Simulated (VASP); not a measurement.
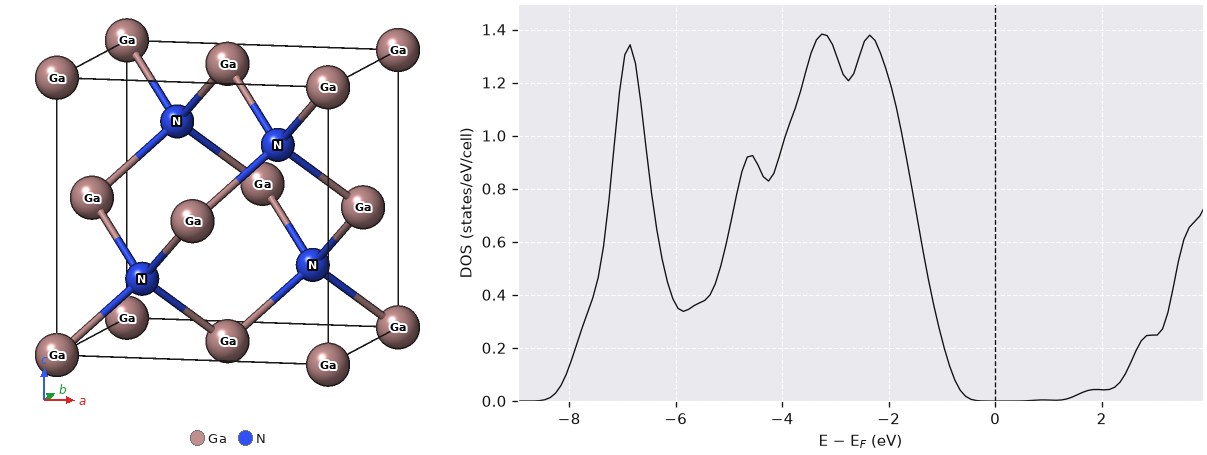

Density of states, beside the structure. Energies are counted from the Fermi level, put mid-gap where there is a gap. The DOS curve is built from the levels of the k mesh with Gaussians 0.55 eV wide, which also blur the band edges; ripples of that width can come from the mesh.

System: zincblende GaN, space group F-43m (No. 216), 2 atoms in the primitive cell.

```xyz
2
Lattice="0.0000 2.2476 2.2476 2.2476 0.0000 2.2476 2.2476 2.2476 0.0000" Properties=species:S:1:pos:R:3 pbc="T T T"
Ga    0.0000    0.0000    0.0000
N     3.3713    3.3713    3.3713
```

Level of theory: LDA, VASP PAW LDA potentials, release 64 (Ga_d, N), no spin polarisation, no spin-orbit coupling, 10×10×10 k mesh, 520 eV cutoff, Gaussian smearing of 0.03 eV; code VASP.

> Metal or insulator, going by the density of states?

There is a gap; over the k points computed it is 1.80 eV (direct to within 0.02 eV).

LDA, GGA and most meta-GGA functionals understate gaps. The cell is at −4 GPa in this functional. The usual form of GaN is wurtzite. The cell was relaxed beforehand with PBEsol.

The LDA band structure behind this (2 atoms in its input) needed 16 s of wall time on one MPI rank of Intel Xeon 6975P-C (Granite Rapids). Command: `mpirun -np 1 vasp_std > vasp.out`. The host was shared with other jobs.
